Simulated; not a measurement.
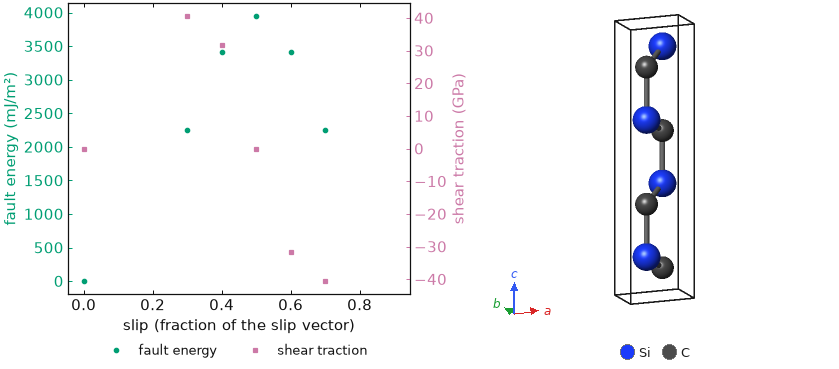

The picture above shows the fault energy and shear traction against slip for SiC, space group P6_3mc (No. 186). The cell is drawn beside the plot.

Structure:
```xyz
8
Lattice="-3.0760 0.0000 0.0000 -1.5380 -2.6639 0.0000 0.0000 0.0000 10.0960" Properties=species:S:1:pos:R:3 pbc="T T T"
Si   -1.5380   -0.8880    6.6003
Si   -1.5380   -0.8880    1.5523
Si   -3.0760   -1.7759    9.1243
Si   -3.0760   -1.7759    4.0763
C    -1.5380   -0.8880    8.5437
C    -1.5380   -0.8880    3.4957
C    -3.0760   -1.7759    0.9717
C    -3.0760   -1.7759    6.0197
```

Computed with an electronic-structure code: rigid slide of a crystal across a plane by tilting cell vector c, one fault a cell, unrelaxed, by plane-wave density functional theory with PAW datasets, free energies less that of the undisturbed cell; scalar-relativistic. Level: PBE, no spin polarisation.

wave cutoff 420 eV; k mesh 10×10×3; occupations Gaussian; smearing width 0.05 eV; k shift (0, 0, 0) (mesh steps); start as given; height of the cut 0 (fraction of cell vector c); slip vector (1, 0) (multiples of cell vectors a and b).

The points at slip 0.6, 0.7, 0.8 and 0.9 follow from computed ones by symmetry.

The points at slip 0.1, 0.2, 0.8 and 0.9 are left out of the plot. What values does the calculation give there?

```json
{"slip (fraction of the slip vector)": "0.1", "fault energy (mJ/m²)": "277.3", "shear traction (GPa)": "17.90"}
{"slip (fraction of the slip vector)": "0.2", "fault energy (mJ/m²)": "1077.2", "shear traction (GPa)": "33.33"}
{"slip (fraction of the slip vector)": "0.8", "fault energy (mJ/m²)": "1077.2", "shear traction (GPa)": "-33.33"}
{"slip (fraction of the slip vector)": "0.9", "fault energy (mJ/m²)": "277.3", "shear traction (GPa)": "-17.90"}
```

Note: odd k mesh can miss points on the zone edge; reference crystal is not relaxed.

Timing: 6 of the runs behind this (PBE single point; inputs of 8 atoms) took 2.8 to 18 s of wall time each (median 14 s), on 2 threads of Arm Neoverse V1 or Intel Xeon Platinum 8259CL (Skylake/Cascade Lake). Launch command: `dft run input.yaml --threads 2 --pin off --max-ram 5120MiB --backend cpu --events-out ev --progress --plain --runs-dir out`. The hosts were shared, so the times are rough. The program was a development build.
